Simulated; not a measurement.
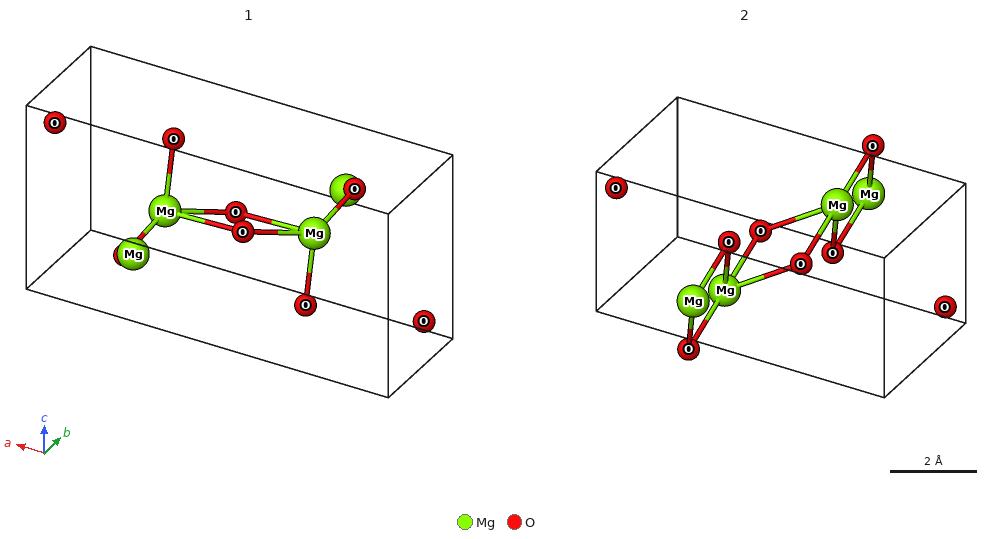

Two geometries of a crystal of MgO2 (a generated structure, set up in Pnma) (coarse preliminary run), drawn at one scale. One is the start of a relaxation, the other its converged end. The picture is a ball-and-stick view of the cell of the calculation, seen from a free direction.

These are results of DFT PBEsol, scalar-relativistic, plane waves, PAW, not measurements. Set-up: plane-wave cutoff 420 eV; k-point mesh 2 × 6 × 4; occupations gaussian; smearing width 0.1 eV; collinear spin; cell and atoms relaxed; force threshold 0.05 eV/Å; at most 60 steps.

### Which one is relaxed?

Structure 2 is the relaxed one. Case: Al → Mg on all its sites, cell and atoms relaxed. Over 28 accepted moves (32 points after the start) the energy falls by 5.920 eV per cell of the calculation. Largest force component: 0.61 eV/Å at the start, 0.0065 eV/Å at the end. The pressure goes from 10.57 to 0.11 GPa. At 4 points the geometry stayed and the basis and grid were re-selected for the new cell (energy shift of 0.116 eV per cell of the calculation at most each time). The largest moves relative to the cell, 1.88 Å, are those of O atoms. By element the largest moves are O 1.88 Å, Mg 1.17 Å. The volume changes by −23.7 %, with a 9.709 → 7.729 Å (−20.4 %), b 3.022 → 3.812 Å (+26.1 %), c 5.021 → 3.819 Å (−23.9 %). Some distances before and after: Mg–O 4.872 → 2.138 Å, Mg–O 3.642 → 2.138 Å, Mg–O 1.887 → 2.140 Å, Mg–O 1.981 → 2.140 Å. New near contacts form, among them: Mg–O (3.64 → 2.14 Å), Mg–O (4.87 → 2.14 Å). Bond angles that change, for instance: O–Mg–O 140.8° → 180.0°, O–Mg–O 87.2° → 126.2°, Mg–O–Mg 87.2° → 126.2°. The space group (tolerance 0.01 Å) goes from Pnma (No. 62) to I4/mmm (No. 139). The program noted that the starting moments weren't kept. The run took 9.1 min on 2 threads of Arm Neoverse V1, on a shared host, peak memory 0.62 GiB.
